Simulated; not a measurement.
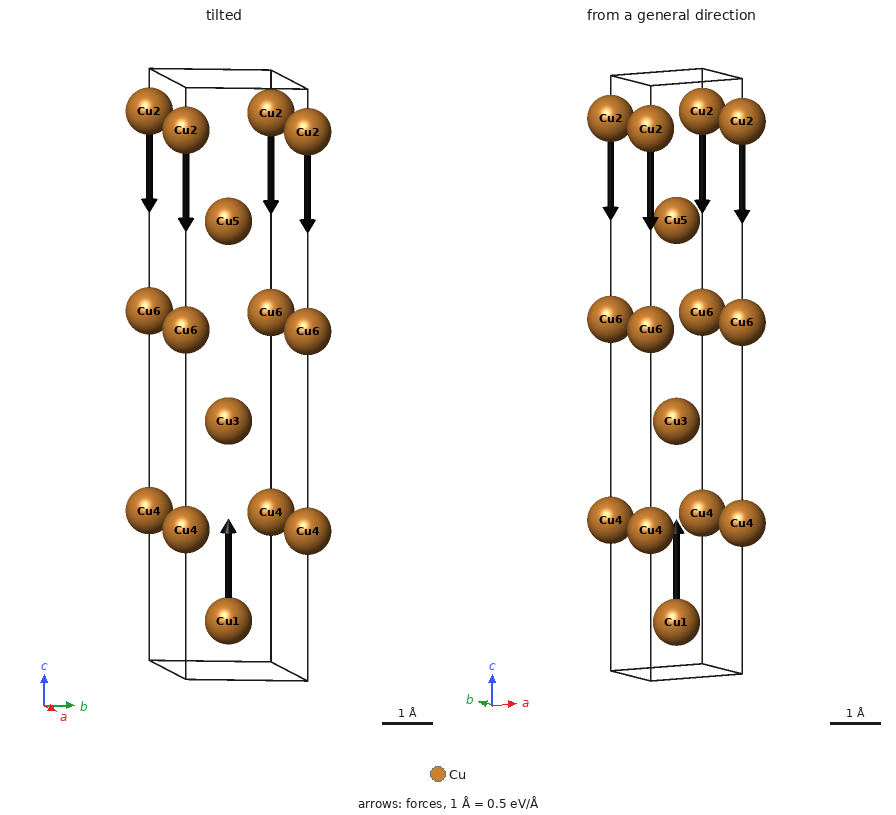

Spheres-only representation of a periodic structure, projected slightly off an axis and from a general direction. One simulation cell is outlined, and atoms on its boundary appear in each equivalent place. The arrows are the computed forces on the atoms.

System: Cu. Level of theory and settings: DFT PBEsol, scalar-relativistic, plane waves, PAW, an energy cutoff of 420 eV, a 20×20×4 sampling of the Brillouin zone, Gaussian smearing of 0.15 eV, no spin polarisation.

> Could this be the end point of a relaxation?

No. The atoms still feel forces of up to about 0.82 eV/Å, far above a usual threshold of 0.01 to 0.03 eV/Å.

> Which atom carries the strongest force?

Cu1 and Cu2, about 0.82 eV/Å.

The structure was taken from a structure listed in the Materials Project. The crystal was then opened or pressed together across a cut. It went into a calculation with the program.

Run time: the PBEsol single point behind this (6 atoms in its input) took 26 s of wall time on 2 threads of Intel Xeon Platinum 8559C (Emerald Rapids), with a peak memory of 1.3 GiB. The host was shared with other jobs. The program was a development build.
